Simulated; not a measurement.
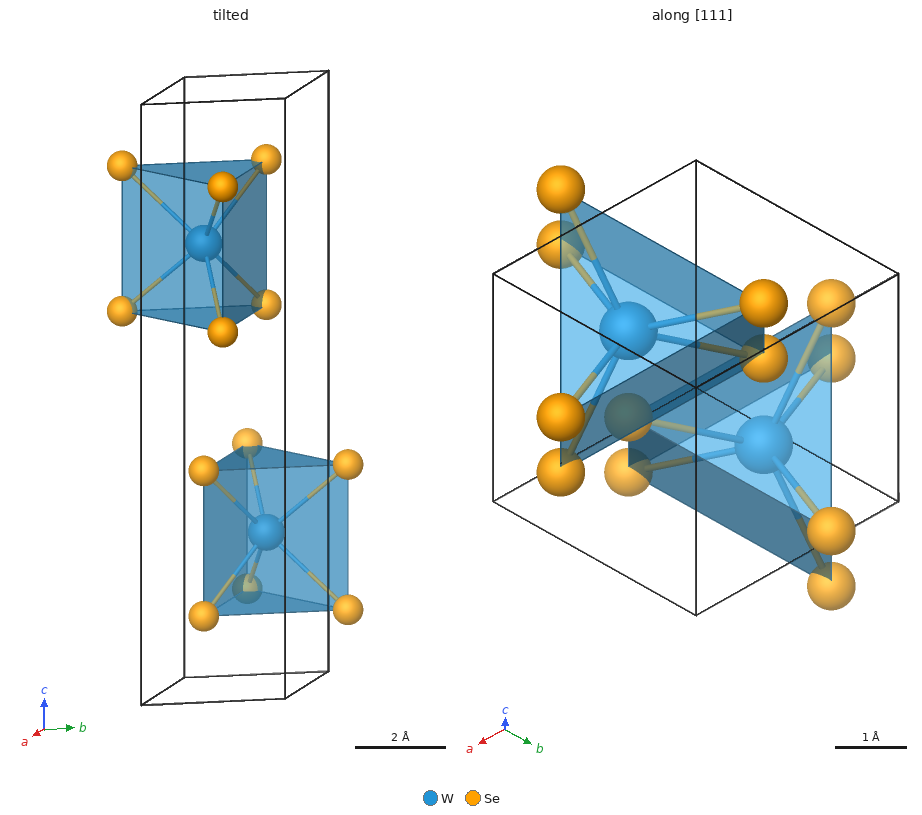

An orthographic polyhedral view of the structure, slightly off an axis and along [111]. The outline marks the conventional unit cell. Some atoms of the next cells are drawn as well.

Give a description of the structure.

- It has the composition WSe2.
- It takes space group P6_3/mmc (No. 194) on a primitive hexagonal lattice.
- Among the common structure types it is 2H molybdenite (MoS₂) type.
- Counting shared atoms by their share gives 2 W, 4 Se, or 6 atoms.
- The polyhedra are WSe6 trigonal prisms; they share edges.
- The neighbours of W are six Se in a trigonal prismatic arrangement at about 2.5 Å. Each Se is bonded to three W in a trigonal pyramidal arrangement at about 2.5 Å. Some metal-metal contacts may not be counted.
- The contacts within bonding distance build WSe2 layers parallel to (001).

The starting point was a structure listed in the Materials Project. Earlier steps of the study, as a rule a relaxation of our own, may have changed the cell and positions, so they can lie some per cent off the listed ones. A calculation with the program used it as input.

Cost: a run of the PBE single point behind this (6 atoms in its input) took 3.1 s of wall time on 2 threads of Arm Neoverse V1, with a peak memory of 0.44 GiB. Command: `dft run input.yaml --threads 2 --pin off --max-ram 5120MiB --backend cpu --events-out ev --progress --plain --runs-dir out`. The host was shared with other jobs. The program was a development build.
